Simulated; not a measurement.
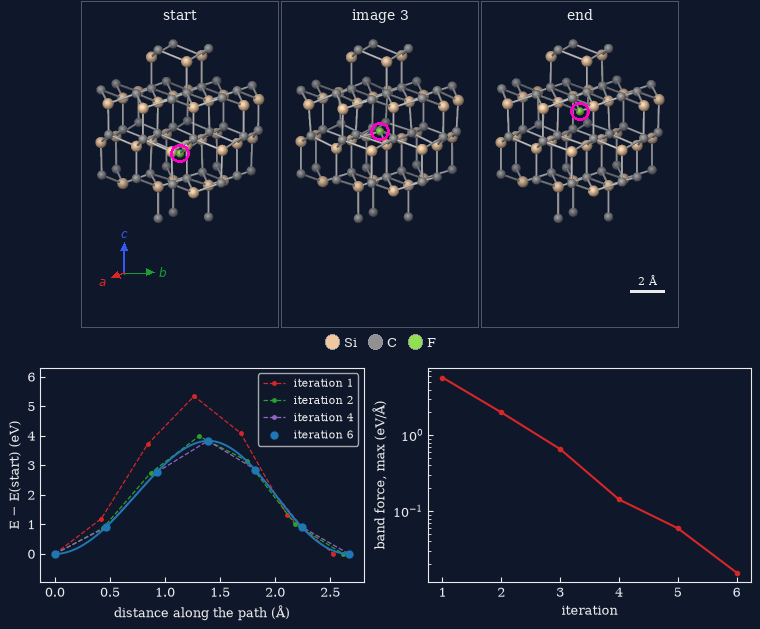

NEB run on a defect cell of composition Si16C16F (cell charge −1) (33 atoms in the cell). Images are numbered from 0 (start) to 6 (end). The plot follows the band through its iterations. Style: ball-and-stick. Shown: the atoms within 5.5 Å of the middle of the path, slightly off an axis. The moving atom is ringed, with any periodic copies. Bonds to atoms that aren't drawn are left out.

The calculation used DFT PBE, scalar-relativistic, plane waves, PAW. Run with plane-wave cutoff 420 eV; k-point mesh 2 × 2 × 2; Gaussian smearing 0.02 eV; 5 movable images; climbing image.

Q: How did the profile develop, and is the result final?

A: The run is converged, with reservations. The band converged in 6 iterations. The largest component of the band force went from 5.8 to 0.016 eV/Å. The climbing image converged on the top of the path. Its curvatures weren't checked. The first iteration put the highest image at 5.34 eV. The two ends have the same energy, and the highest point, image 3, lies 3.83 eV above the start.

Limits of the set-up: the periodic images lie only 6.2 Å apart, so the values are limited by the cell's size; the cell is charged, on a uniform background, and energies carry no finite-size correction.

The PBE path search behind this (33 atoms in its input) took 5.1 min of wall time on 4 threads of Intel Xeon at 2.5 GHz (Skylake/Cascade Lake), with a peak memory of 2.1 GiB. Command: `dft run input.yaml --threads 4 --pin off --max-ram 8192MiB --backend cpu --events-out ev --progress --plain --runs-dir out`. The host was shared, so the time is rough. The program was a development build.
